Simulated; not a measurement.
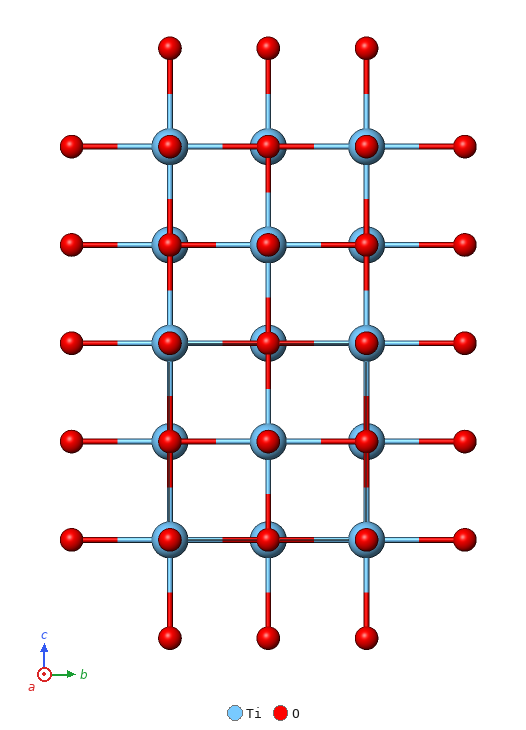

The figure gives a ball-and-stick picture of the atoms, viewed along the a axis. One conventional unit cell is drawn solid; the view covers 1×1×2 cells. Some atoms of the next cells are drawn as well.

Cell constants: a = 4.420 Å, b = 4.420 Å, c = 4.420 Å, α = 90.00°, β = 90.00°, γ = 90.00°.

Treated as bonds: O–Ti up to 2.78 Å (cut-off distances).

The composition is TiO.

Question: To which lattice type does it belong?

Answer: Face-centred cubic.

Question: What is the coordination of O?

Answer: Each O has six Ti in an octahedral arrangement at about 2.2 Å.

Question: To which atoms is each Ti bonded?

Answer: Each Ti has six O in an octahedral arrangement at about 2.2 Å. Some metal-metal contacts may not be counted.

Question: What extended units do the bonds make?

Answer: The bonds build a three-dimensional framework.

It goes back to a structure listed in the Materials Project. The cell was then strained or its atoms displaced on purpose. The program was used for an electronic-structure calculation on it.

At this level of theory the cell isn't at rest (stretched, at -17 GPa), so its distances can differ from those at equilibrium, the more so the softer the solid.

Run time: the PBE single point behind this (2 atoms in its input) took 2.1 s of wall time on one thread of Intel Xeon 6975P-C (Granite Rapids), with a peak memory of 0.46 GiB. Launch command: `dft run input.yaml --threads 1 --pin off --max-ram 2560MiB --backend cpu --events-out ev --progress --plain --runs-dir out`. The host was shared, and the program was a development build.
